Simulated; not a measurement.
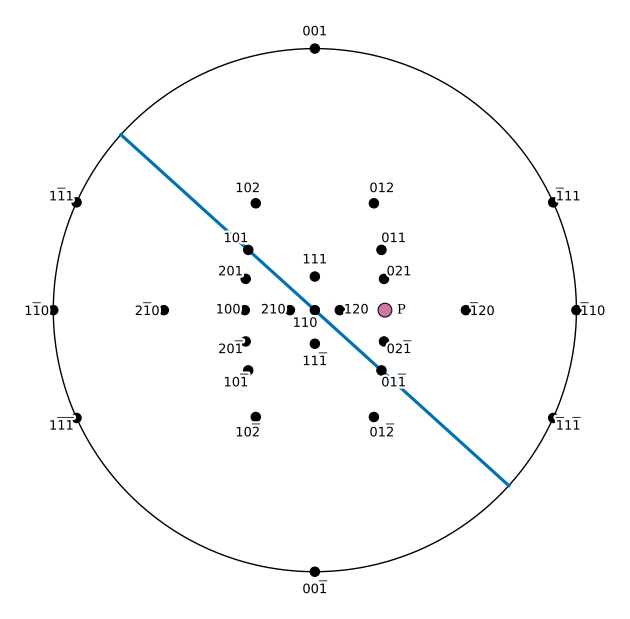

Stereographic projection of plane normals (upper hemisphere) centred on (1 1 0). Crystal: CuI, the end point of a relaxation with DFT PBE, scalar-relativistic, plane waves, PAW. All values are computed from the atomic coordinates in the standard setting (tolerance 0.002 Å).

a = 4.177 Å, b = 4.177 Å, c = 7.997 Å, α = 90.00°, β = 90.00°, γ = 120.00°.

> Index the pole marked P.

P is (0 1 0), in four indices (0 1 −1 0), 30.0° from the centre.

> Which zone does the coloured great circle trace?

The zone [1 −1 −1]: its poles satisfy h − k − l = 0.

> What is the angle between the normals of (1 1 −1) and (−1 1 −1), and what are their d_hkl = 1/|g|?

84.0°; d = 2.021 Å and 3.296 Å.

Time and hardware: the PBE cell relaxation behind this (4 atoms in its input) needed 2.7 min of wall time on one thread of Arm Neoverse V1, with a peak memory of 0.55 GiB. The host was shared, and the program was a development build.
